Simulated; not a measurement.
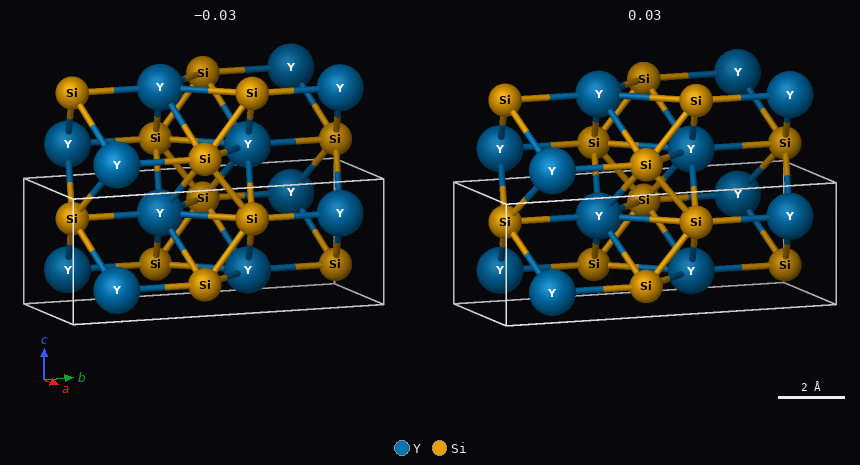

Solid YSi (set up in Cmcm), under biaxial strain in the a–b plane (c and atoms relaxed), with energies (extrapolated to zero smearing) counted from the relaxed crystal, which is the row at zero. The picture shows the first and the last member. Style: ball-and-stick. Shown: the cell of the calculation, repeated 1 × 1 × 2 with one cell outlined, slightly off an axis.

Computed with an electronic-structure code: DFT PBEsol, scalar-relativistic, plane waves, PAW. (plane-wave cutoff 420 eV; k-point mesh 8 × 4 × 10; occupations gaussian; smearing width 0.1 eV; no spin polarisation; force threshold 0.008 eV/Å)

```tsv
strain	energy (meV/atom)	a (Å)	b (Å)	c (Å)
−0.03	28.45	4.107	10.140	3.867
−0.02	12.61	4.149	10.244	3.844
−0.01	3.23	4.192	10.349	3.823
0.0	0.00	4.234	10.453	3.808
0.01	?	?	?	?
0.02	10.16	4.319	10.662	3.768
0.03	22.79	4.361	10.767	3.751
```

### Estimate the missing row from the others, and compare with the calculation.

A parabola through three neighbouring rows (0.0, 0.02, 0.03) gives, with Lagrange weights, (0.3333)(0.00) + (1.0000)(10.16) + (−0.3333)(22.79) = 2.56 meV/atom. The calculation gives 2.42 meV/atom (a = 4.276 Å, b = 10.558 Å, c = 3.786 Å). The estimate is 0.14 meV/atom too high. From the first member to the last: Si–Y 2.870 → 3.058 Å, Si–Y 3.009 → 3.188 Å, Y–Y 3.588 → 3.725 Å.

The whole series:

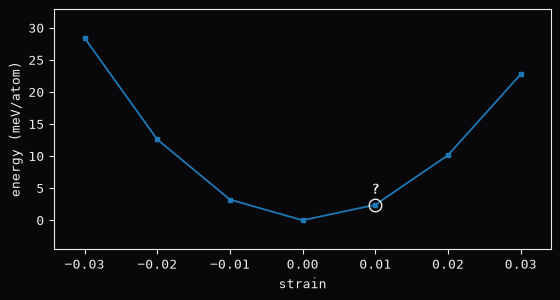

Wall time of the runs with 8 atoms in the input, where recorded: PBEsol single point, 31 s; PBEsol cell relaxation (6 runs), 2.6 to 2.9 min each. They ran on one thread of Arm Neoverse V2. Launch command: `dft run input.yaml --threads 1 --pin off --max-ram 2560MiB --backend cpu --events-out ev --progress --plain --runs-dir out`. This isn't a like-for-like benchmark. The hosts were shared, so the times are rough. The program was a development build.
